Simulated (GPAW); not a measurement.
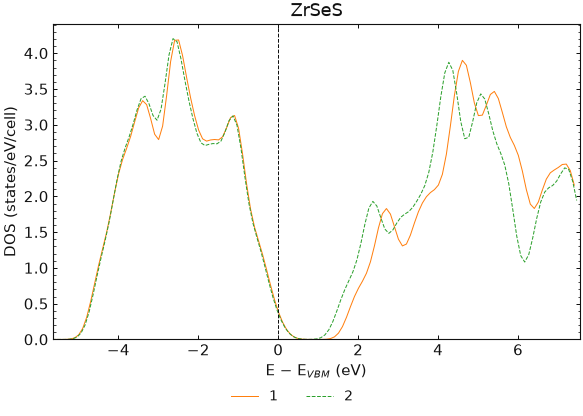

Total densities of states of ZrSeS, space group P3m1 (No. 156), 3 atoms in the cell (a = 3.750 Å, c = 6.235 Å (hexagonal axes)), by two methods on the same cell. The DOS curves are built from the levels of the k mesh with Gaussians 0.55 eV wide, which also blur the band edges; ripples of that width can come from the mesh. Each is counted from its own valence-band top.

Which curve is which? The methods: PBEsol+U (6 eV), PBEsol+U (8 eV).

1 is PBEsol+U (8 eV); 2 is PBEsol+U (6 eV). PBEsol+U (8 eV) gives a gap of 1.85 eV and PBEsol+U (6 eV) gives a gap of 1.55 eV.

Settings. PBEsol+U (8 eV): Zr d U = 8 eV, PAW data sets generated in the run's folder for this functional, no spin polarisation, no spin-orbit coupling, 7×7×4 k mesh, 600 eV cutoff, Fermi-Dirac smearing of 0.05 eV (GPAW 26.7.0). PBEsol+U (6 eV): Zr d U = 6 eV, PAW data sets generated in the run's folder for this functional, no spin polarisation, no spin-orbit coupling, 7×7×4 k mesh, 600 eV cutoff, Fermi-Dirac smearing of 0.05 eV (GPAW).

Gaps are the smallest over all k points computed. The cell is at 3 GPa in PBEsol+U (6 eV) and 4 GPa in PBEsol+U (8 eV). Spin-orbit coupling is left out, which matters for Se. The cell comes from a database of computed structures, and whether it is the stable form of this composition wasn't checked.

Timing: of two timed runs behind this (PBEsol+U band structure; inputs of 3 atoms), the shorter took 2.1 min of wall time and the longer 2.2 min, on one thread of Arm Neoverse V1. The hosts were shared, so the times are rough.
